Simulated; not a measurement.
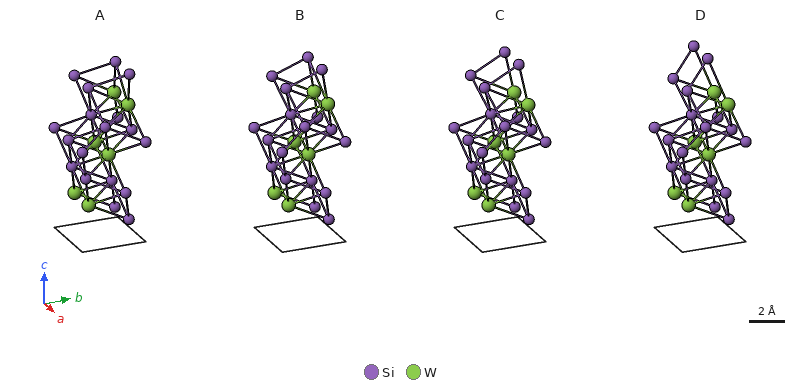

4 geometries from one constrained relaxation of a slab of composition Si7W3 (cut from the I4/mmm phase), in shuffled order. The picture is a ball-and-stick view of the 2 × 1 repeat of the cell, outlined in the plane, without the vacuum, seen slightly off an axis.

Case: Si put at a bridge Si-W site. The slab is the (1 0 1) face of Si2W with Si on it. 4 atoms are held fixed.

All numbers below come from DFT PBEsol, scalar-relativistic, plane waves, PAW. (plane-wave cutoff 420 eV; k-point mesh 10 × 7 × 1; occupations gaussian; smearing width 0.1 eV; no spin polarisation; dipole correction; atoms relaxed in a fixed cell; force threshold 0.03 eV/Å; at most 70 steps)

Question: Order the frames from highest to lowest energy.

Answer: D, C, B, A. They are steps 0, 4, 9, 15, at +1.009 eV per cell of the calculation, +0.490 eV per cell of the calculation, +0.229 eV per cell of the calculation relative to the last. After 15 geometry steps the energy has fallen by 1.009 eV per cell of the calculation. Largest force component left free by the constraints: 1.1 eV/Å at the start, 0.016 eV/Å at the end. The largest move is that of a Si atom, 1.93 Å at 71° to the normal (−c side). By element the largest moves are Si 1.93 Å, W 0.01 Å. The cell doesn't change. Some distances before and after: Si–W 4.442 → 2.752 Å, Si–Si 3.873 → 2.419 Å, Si–Si 3.902 → 2.813 Å, Si–Si 2.228 → 2.809 Å. New near contacts form, among them: Si–W (4.44 → 2.75 Å). Among the angles between lasting bonds that change: Si–Si–W 107.9° → 100.8°, W–Si–W 120.2° → 115.5°, W–Si–W 76.9° → 73.0°.

Limits of the set-up: the periodic images lie only 3.2 Å apart, so the values are limited by the cell's size.

The PBEsol relaxation behind this (10 atoms in its input) needed 3.1 min of wall time on 2 threads of AMD EPYC 9R45 (Zen 5), with a peak memory of 0.9 GiB. Launch command: `dft run input.yaml --threads 2 --pin off --max-ram 5120MiB --backend cpu --events-out ev --progress --plain --runs-dir out`. The host was shared, so the time is rough. The program was a development build.
